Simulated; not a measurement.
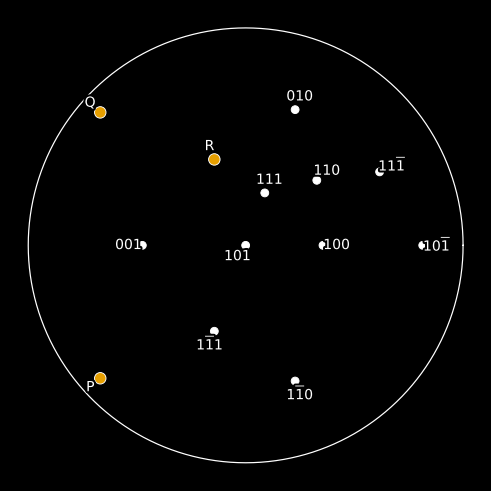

For NbB2, coordinates from a relaxation at a target pressure of 1 GPa with the program, DFT PBEsol, scalar-relativistic, plane waves, PAW: stereographic projection of plane normals (upper hemisphere) centred on (1 0 1). Symmetry computed with spglib at a tolerance of 0.002 Å; standard conventional cell.

a = 3.091 Å, b = 3.091 Å, c = 3.287 Å, α = 90.00°, β = 90.00°, γ = 120.00°.

### Index the poles marked P, Q, R.

P is (0 −1 1), in four indices (0 −1 1 1), 84.4° from the centre; Q is (−1 1 1), in four indices (−1 1 0 1), 84.4° from the centre; R is (0 1 1), in four indices (0 1 −1 1), 45.6° from the centre.

### What is the angle between the normals of (1 −1 1) and (1 1 0), and what are their d_hkl = 1/|g|?

90.0°; d = 2.076 Å and 1.546 Å.

Cost: the run behind this (3 atoms in its input) took 14 s of wall time on one thread (processor not recorded). The program was a development build.
